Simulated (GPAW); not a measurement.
System: CuI, space group P4/nmm (No. 129), 4 atoms in the cell.

```cif
data_structure
_symmetry_space_group_name_H-M 'P4/nmm:1'
_symmetry_Int_Tables_number 129
_cell_length_a 4.0902
_cell_length_b 4.0902
_cell_length_c 6.5515
_cell_angle_alpha 90.000
_cell_angle_beta 90.000
_cell_angle_gamma 90.000
_cell_volume 109.60
loop_
_atom_site_label
_atom_site_type_symbol
_atom_site_symmetry_multiplicity
_atom_site_Wyckoff_symbol
_atom_site_fract_x
_atom_site_fract_y
_atom_site_fract_z
_atom_site_occupancy
I1 I 2 c 0.00000 0.50000 0.74303 1
Cu1 Cu 2 a 0.00000 0.00000 0.00000 1
```

Method: PBEsol, Cu d U = 8 eV, PAW data sets generated in the run's folder for this functional, no spin polarisation, no spin-orbit coupling, 6×6×4 k mesh, 600 eV cutoff, Fermi-Dirac smearing of 0.05 eV (GPAW).

What does the calculation give for the electronic structure? The path is Γ–X–M–Γ–Z–R–A–Z|X–R|M–A.

The material is gapped. The gap along this path is 2.36 eV and direct: both edges lie at Γ. Two bands meet at the valence-band top at Γ: it is doubly degenerate (spin aside). The top valence band spans 2.1 eV and the lowest conduction band 2.3 eV. The direct gaps are 5.44 eV at M, 3.60 eV at R and 4.37 eV at Z.

Spin-orbit coupling is left out, which matters for I. The usual form of CuI is zincblende.

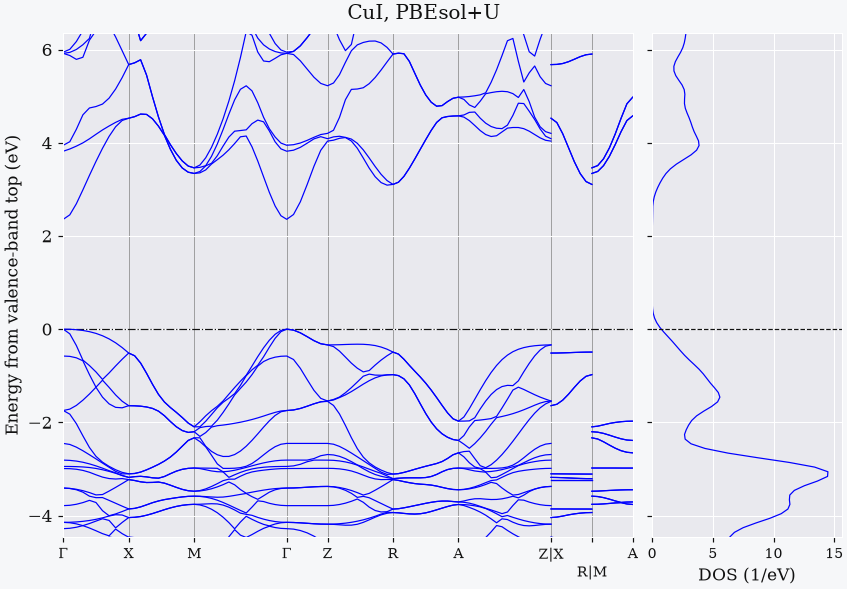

Band structure and density of states. Energies are counted from the top of the valence band. The DOS curve is built from the levels of the k mesh with Gaussians 0.55 eV wide, which also blur the band edges; ripples of that width can come from the mesh.

The PBEsol+U band structure behind this (4 atoms in its input) took 4.5 min (wall time) on one thread of Arm Neoverse V1. The host was shared with other jobs.
